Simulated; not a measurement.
**AlAs: single-point calculation**

System: AlAs (4 atoms in the cell).
Method: DFT, PBE, plane waves, PAW, no spin polarisation.

The structure derives from a Materials Project entry. Figures and captions count atoms from 1; the log counts them from 0 in places.

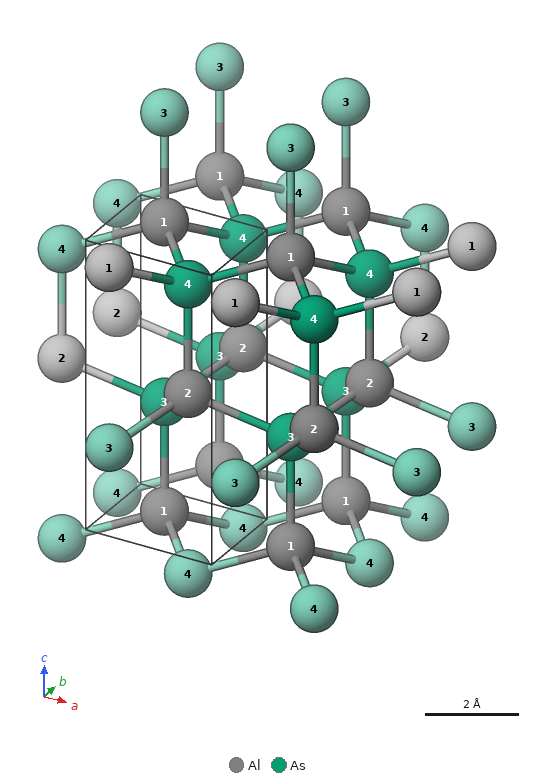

Figure 1. The structure as given in the input (ball-and-stick view of the cell of the calculation, repeated 2 × 2 × 1, seen slightly off an axis; neighbours outside the cell are drawn fainter; atoms are numbered from 1 in the order of the input). Near neighbours in the crystal (not all of them lie inside the picture): Al has 4 As at 2.46 to 2.47 Å; As has 4 Al at 2.46 to 2.47 Å.

## Results in brief

- outcome: converged
- space group (tolerance 0.01 Å): P6₃mc (186)
- electrons treated: 36
- free energy: −10789.1944 eV
- Fermi energy: 7.075 eV
- gap on the k-point mesh: 1.57 eV
- pressure: 1.46 GPa
- largest force (length of the vector): under 0.001 eV/Å
- hardware: 1 thread of Arm Neoverse V2, 24 GiB of memory available, shared host
- wall time: 43 s
- peak memory: 0.84 GiB

## Notes

Settings chosen away from the usual ones: kpoints.mp_grid.grid set to [18, 18, 6] (from [12, 12, 4]); basis.ecutwfc set to 800 eV (from 420).

## Input file
```yaml
crystal:
  lattice:
    - [4.0416538638, 0.0, 0.0]
    - [-2.0208269319, 3.5001749194, 0.0]
    - [0.0, 0.0, 6.5083480735]
  atoms:
    - { symbol: Al, position: [0.3333333333, 0.6666666667, -0.0008366141] }
    - { symbol: Al, position: [0.6666666667, 0.3333333333, 0.4991633859] }
    - { symbol: As, position: [0.3333333333, 0.6666666667, 0.3768366141] }
    - { symbol: As, position: [0.6666666667, 0.3333333333, 0.8768366141] }
basis:
  ecutwfc: "800 eV"
kpoints:
  mp_grid: { grid: [18, 18, 6] }
hamiltonian:
  xc: pbe
scf:
  occupations: { method: gaussian, width: 0.02 }
output:
  forces: true
  eigenvalues: true
  stress: true
```

Launch command:
```bash
dft run input.yaml --threads 1 --pin off --max-ram 2560MiB --backend cpu --events-out ev --progress --plain --runs-dir out
```

## What the program printed
```
Engine: dft, aarch64-unknown-linux-gnu
Pseudopotentials: kind: paw
Pseudopotential: Al, paw, valence charge 3, recommended cutoff 420 eV (normal), Al.paw
Pseudopotential: As, paw, valence charge 15, recommended cutoff 420 eV (normal), As.paw
Functional definition: PBE
  parameter kappa = 0.804
  parameter beta = 0.06672455060314922
  exchange = pbe_x(kappa = kappa, mu = beta*pi^2/3)
  correlation = pbe_c(beta = beta)
Crystal: 4 atoms, lattice volume = 92.070 Å³
Basis set: ecut = 800 eV, 4723 PW (Γ), exchange–correlation on 80×80×128 points (8 copies of the dense FFT grid, shifted against one another)
Bands: 22, of which v1, the nominal top of the filled ones, is band 18 counted from 1 (17 counted from 0)
Symmetry: 12 space group operations
Space group: P63mc (ITA 186), of the structure as read, at distance tolerance 4.5e-5 Å
k-points: 148 of 1944 (time reversal used)
Non-local potential: Al, projectors of the file, l = 0: 2, l = 1: 2, l = 2: 1
Non-local potential: As, projectors of the file, l = 0: 2, l = 1: 2, l = 2: 3, l = 3: 1
PAW form: soft (Blöchl's): semilocal exchange-correlation on the pseudo side does not see the compensation charge
PAW one-centre angular grid: Al, 110 points (default); XC on 64 Gauss nodes
PAW one-centre angular grid: As, 590 points (default); XC on 64 Gauss nodes
Initial density: superposition of atomic densities (neutral atoms: chi_scale 0, normalization atom), corrected by the library's trained network
Initial wavefunctions: pseudopotential atomic-orbital guess
Functional: x = pbe(κ = 0.804, μ = 0.2195149727645171), c = pbe(β = 0.06672455060314922)
SCF iter   1: F=—  HF=-10789.195335 eV  |F-HF|=—  |Δ(HF+E_count)|=         —  Δρ=1.33e-3  dr2=2.86e-3  ethr=1.77e-3  ⟨swp⟩=6.3  Hψ=16352  notcnv=0
preconditioner: auto → Resta (q_TF=auto, 2.333 Å⁻¹)  ε∞=4.4  [insulator: Δε(μ)=1.552 eV  Ē_g=8.338 eV  σ=0.020 eV  W_gap=1.00  n_scr=22 (ndim 8)  ℏωp=15.5 eV  f_vac=0.022  D(μ)=0.00/eV (n_scr^D=0)  ε∞_Penn≈4.4]
SCF iter   2: F=—  HF=-10789.194382 eV  |F-HF|=—  |Δ(HF+E_count)|=   9.53e-4  Δρ=7.01e-4  dr2=8.14e-4  ethr=7.95e-6  ⟨swp⟩=2.1  Hψ=5250  notcnv=0
SCF iter   3: F=—  HF=-10789.194354 eV  |F-HF|=—  |Δ(HF+E_count)|=   2.82e-5  Δρ=1.62e-4  dr2=3.08e-5  ethr=2.26e-6  ⟨swp⟩=2.1  Hψ=5151  notcnv=0
SCF iter   4: F=—  HF=-10789.194362 eV  |F-HF|=—  |Δ(HF+E_count)|=   7.92e-6  Δρ=7.90e-5  dr2=1.15e-5  ethr=8.55e-8  ⟨swp⟩=2.0  Hψ=5920  notcnv=0
SCF iter   5: F=—  HF=-10789.194361 eV  |F-HF|=—  |Δ(HF+E_count)|=   9.12e-7  Δρ=3.25e-5  dr2=1.93e-6  ethr=3.20e-8  ⟨swp⟩=2.0  Hψ=5920  notcnv=0
SCF iter   6: F=-10789.194362 eV  HF=-10789.194362 eV  |F-HF|=1.24e-7  |Δ(HF+E_count)|=   7.78e-7  Δρ=6.92e-6  dr2=7.20e-8  ethr=2.78e-10  ⟨swp⟩=3.0  Hψ=13656  notcnv=0
SCF 1 converged in 6 iterations: F = -10789.194362 eV  dr2 = 7.20e-8
  greatest PAW one-centre occupation: 0.999 electrons in one spin orbital (limit 2), on the As atom at site 3 (counted from 0), in its partial waves of l = 2
```

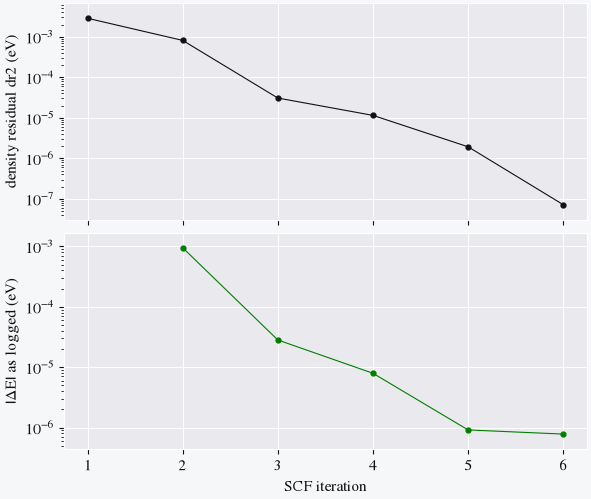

Figure 2. Convergence of the self-consistent field: density residual dr2 and size of the energy change against the SCF iteration. The residual falls at every step.

```
SCF converged after 6 iterations
Free energy (F): -10789.194362 eV
Harris-Foulkes:  -10789.194362 eV  (|F-HF|=1.24e-7)
Internal energy: -10789.194362 eV  (E = F + TS)
E sigma→0 (E₀):  -10789.194362 eV
Fermi energy:    7.074761 eV
--- Per-component energies (eV) ---
  E_band       = -537.875467
  E_kinetic    = 252.772555
  E_local      = -4254.796172  (includes V_loc(G=0)·N_el)
  E_nonlocal   = -1319.849971
  E_hartree    = 2272.776723
  E_xc         = -237.851356
  E_vxc        = -216.429658  (∫ρ·V_xc dr)
  E_paw        = -4606.242859  (= ΣΔE_a)
  E_vpaw       = 454.867567  (= ΣTr[D̂ρ^β])
  E_aug_tail   = -0.000006  (compensation charges beyond the density's cutoff)
  E_ewald      = -2896.003278
  E_smearing   = -0.000000  (= −TS)
  E_closure    = -0.000000  (closes the sum)
  Σ components = -10789.194362   (vs F -10789.194362, Δ=0.00e0)
--- Forces (eV/Å), atoms counted from 1 ---
  atom   1  Al     0.00000000    -0.00000000    -0.00043042
  atom   2  Al    -0.00000000     0.00000000    -0.00043042
  atom   3  As     0.00000000    -0.00000000     0.00042791
  atom   4  As    -0.00000000     0.00000000     0.00042791
  max |Σ_I F_I| component: 5.03e-6 eV/Å
--- Stress (GPa, compression-positive) ---
        0.696749       0.000000       0.000000
        0.000000       0.696749       0.000000
        0.000000       0.000000       2.971915
  P = ⅓ Tr σ = 1.4551 GPa (14.551 kbar)
--- Band table (eV; the first three rows and the last of 148) ---
  k-point 0: bands = ["-28.1629", "-28.1629", "-28.1626", "-28.1626", "-28.1622", "-28.1620", "-28.1527", "-28.1527", "-28.1519", "-28.1519", "-5.5878", "-4.1425", "0.7465", "5.2386", "5.2386", "6.2571", "6.2571", "6.2905", "7.8590", "8.2876", "10.1909", "10.1909"]
  k-point 1: bands = ["-28.1629", "-28.1629", "-28.1626", "-28.1626", "-28.1622", "-28.1620", "-28.1527", "-28.1527", "-28.1519", "-28.1519", "-5.5180", "-4.2862", "1.0405", "5.2943", "5.2943", "5.5034", "6.1718", "6.1718", "7.9571", "8.8859", "10.2514", "10.2514"]
  k-point 2: bands = ["-28.1629", "-28.1629", "-28.1627", "-28.1627", "-28.1622", "-28.1620", "-28.1525", "-28.1525", "-28.1521", "-28.1521", "-5.3148", "-4.6239", "1.8235", "4.1995", "5.4534", "5.4534", "5.9550", "5.9550", "8.2436", "9.1107", "10.4451", "10.4451"]
  k-point 147: bands = ["-28.1627", "-28.1627", "-28.1622", "-28.1622", "-28.1612", "-28.1612", "-28.1523", "-28.1523", "-28.1523", "-28.1523", "-3.7924", "-3.7924", "0.9410", "0.9410", "2.9185", "2.9185", "5.0890", "5.0890", "9.0966", "9.0966", "11.0409", "11.0409"]
```

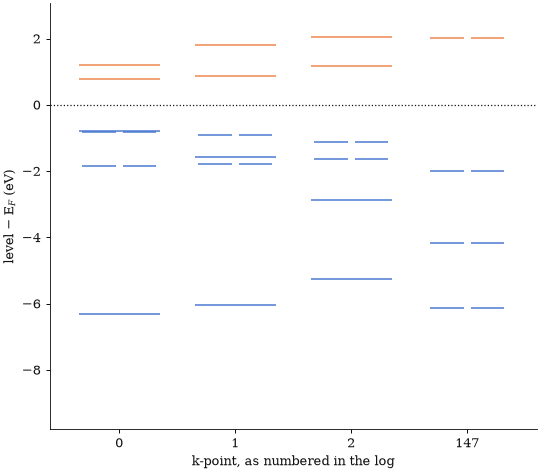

Figure 3. Kohn–Sham levels near the Fermi level (dotted) at the few k-points that the log prints; levels within 0.02 eV of each other stand side by side. Among these points the highest filled and lowest empty levels are 1.57 eV apart, which is the gap on the mesh.
